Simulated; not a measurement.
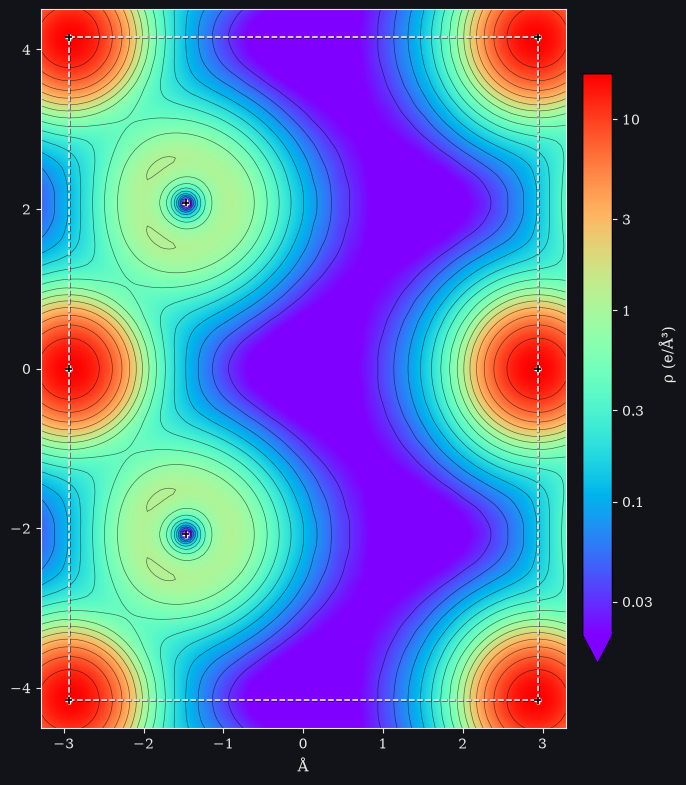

The valence pseudo-density on a plane through atoms (crosses mark nuclei in the plane).

Theory: DFT PBEsol, scalar-relativistic, plane waves, PAW.

Candidates:
A. HgS, a = 5.88 Å, b = 5.88 Å, c = 5.88 Å, α = 90.00°, β = 90.00°, γ = 90.00°. Space group F-43m; a generated structure, not necessarily the stable one.
B. RhPb, a = 5.66 Å, b = 5.66 Å, c = 4.44 Å, α = 90.00°, β = 90.00°, γ = 120.00°. Space group P6/mmm; computed without spin polarisation.
C. ZnO, a = 3.23 Å, b = 3.23 Å, c = 5.21 Å, α = 90.00°, β = 90.00°, γ = 120.00°. Space group P6₃mc.

### Which system is this?

Candidate A: HgS on the (101) plane of the conventional cell, which holds Hg and S. Hg–S (2.54 Å): ρ at the midpoint is about 0.46 e/Å³.

Run times: 3 timed runs behind this (inputs of 2 to 6 atoms) needed 14 s to 1.9 min of wall time each, on 1 to 2 threads of various AMD EPYC and Intel Xeon processors. The hosts were shared with other jobs. The program was a development build.
